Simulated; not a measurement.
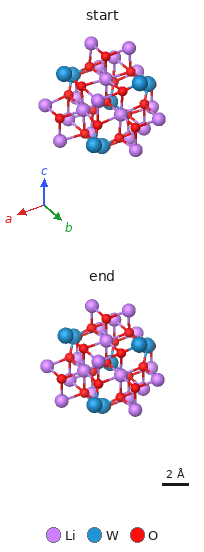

The structure of solid Li2WO4 (set up in Fd-3m) (coarse preliminary run) before (top) and after (bottom) a relaxation, at one scale.

The picture is a ball-and-stick view of the atoms within 5.0 Å of the atom that moves most (axes of the conventional cell (4 times the calculation's cell)), seen from a free direction. Lengths and directions refer to the drawn axes.

Case: Na replaced by Li, relaxed.

These are results of an electronic-structure code, DFT PBE+U+D3(BJ), scalar-relativistic, plane waves, PAW, not measurements.

Input file:
```yaml
crystal:
  lattice:
    - [0.0, 4.343577798, 4.343577798]
    - [4.343577798, 0.0, 4.343577798]
    - [4.343577798, 4.343577798, 0.0]
  atoms:
    - { symbol: Li, position: [0.625, 0.625, 0.625] }
    - { symbol: Li, position: [0.125, 0.625, 0.625] }
    - { symbol: Li, position: [0.625, 0.625, 0.125] }
    - { symbol: Li, position: [0.625, 0.125, 0.625] }
    - { symbol: W, position: [0.0, 0.0, 0.0] }
    - { symbol: W, position: [0.25, 0.25, 0.25] }
    - { symbol: O, position: [0.8864409584, 0.8864409584, 0.8864409584] }
    - { symbol: O, position: [0.9093228751, 0.3635590416, 0.3635590416] }
    - { symbol: O, position: [0.8864409584, 0.8864409584, 0.3406771249] }
    - { symbol: O, position: [0.3635590416, 0.9093228751, 0.3635590416] }
    - { symbol: O, position: [0.3406771249, 0.8864409584, 0.8864409584] }
    - { symbol: O, position: [0.3635590416, 0.3635590416, 0.3635590416] }
    - { symbol: O, position: [0.8864409584, 0.3406771249, 0.8864409584] }
    - { symbol: O, position: [0.3635590416, 0.3635590416, 0.9093228751] }
basis:
  ecutwfc: 420
kpoints:
  mp_grid: { grid: [4, 4, 4] }
hamiltonian:
  xc: pbe
  dispersion: d3bj
  hubbard: { sites: [{ species: W, l: d, u_eff: 6.2 }] }
scf:
  occupations: { method: gaussian, width: 0.1 }
output:
  forces: true
  stress: true
  eigenvalues: true
relax:
  adjacent_minimum: "off"
  f_tol: 0.0325
  max_steps: 70
  cell: { stress_tol: 0.24 }
```

Launched with:
```bash
dft run input.yaml --threads 2 --pin off --max-ram 5120MiB --backend cpu --events-out ev --progress --plain --runs-dir out
```

Question: Describe what moved and what it gained.

Answer: The largest moves relative to the cell, 0.13 Å, are those of 8 atoms (O7, O8, O9, O10 and others). O12 goes along [1 1 1]. Li and W stay in place. Cell: a = b = c 8.687 → 8.451 Å (−2.7 %). Volume −7.9 %. Some distances before and after: Li1–O10 2.276 → 2.132 Å, W5–O11 1.709 → 1.796 Å. Among the angles between lasting bonds that change: Li1–O13–Li2 84.9° → 88.9°, O7–Li2–O9 94.9° → 91.0°, O7–Li2–O10 85.1° → 89.0°. The space group stays Fd-3m (No. 227). After 4 accepted moves (6 points after the start) the energy has fallen by 2.201 eV per cell of the calculation. The largest force component goes from 3.3 to 0.0017 eV/Å. Pressure: 17.99 GPa at the start and −0.01 GPa at the end. At 2 points the geometry stayed and the basis and grid were re-selected for the new cell (energy shift of 30.4 meV per cell of the calculation at most each time).

Time and hardware: the PBE+U+D3(BJ) cell relaxation behind this (14 atoms in its input) took 19 s of wall time on 2 threads of Arm Neoverse V2, with a peak memory of 0.52 GiB. The host was shared, and the program was a development build.
